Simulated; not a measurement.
The compound is ZrO₂ (space group Fm-3m, No. 225), taken as the input geometry of an electronic-structure calculation (not necessarily at equilibrium).

Space group Fm-3m (No. 225). a = 5.089 Å, b = 5.089 Å, c = 5.089 Å, α = 90.00°, β = 90.00°, γ = 90.00°
```csv
atom,site,symmetry,x,y,z
Zr,4a,m-3m,0.0000,0.0000,0.0000
O,8c,-43m,0.2500,0.7500,0.7500
```

Describe the stacking along [111], with columns A (0, 0), B (1/3, 2/3), C (2/3, 1/3) of the hexagonal mesh spanned by (a − b)/2 and (b − c)/2.

Zr(A) – O(B) – O(A) – Zr(B) – O(C) – O(B) – Zr(C) – O(A) – O(C) (nine layers in 8.82 Å).

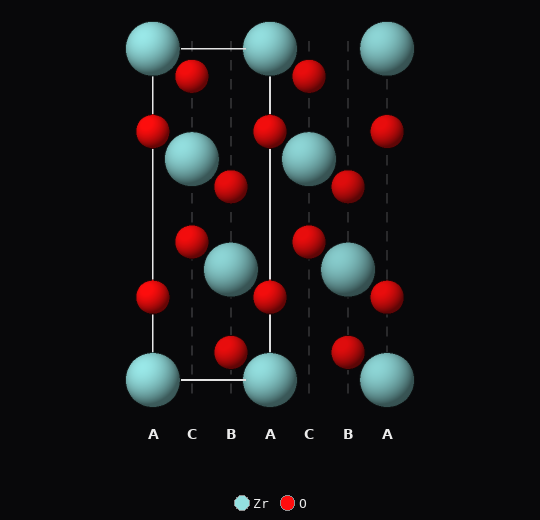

Projection along an edge of the hexagonal mesh, stacking direction [111] upwards. The dashed lines mark the three columns A (0, 0), B (1/3, 2/3) and C (2/3, 1/3). The box is the hexagonal cell of the face-centred cubic lattice. The sequence starts with the first layer at or above the cell's origin.

Timing: the run behind this (3 atoms in its input) took 61 s of wall time on one NVIDIA H100 GPU, with 2 threads of AMD EPYC 7R13 (Zen 3). The host was shared, and the program was a development build.
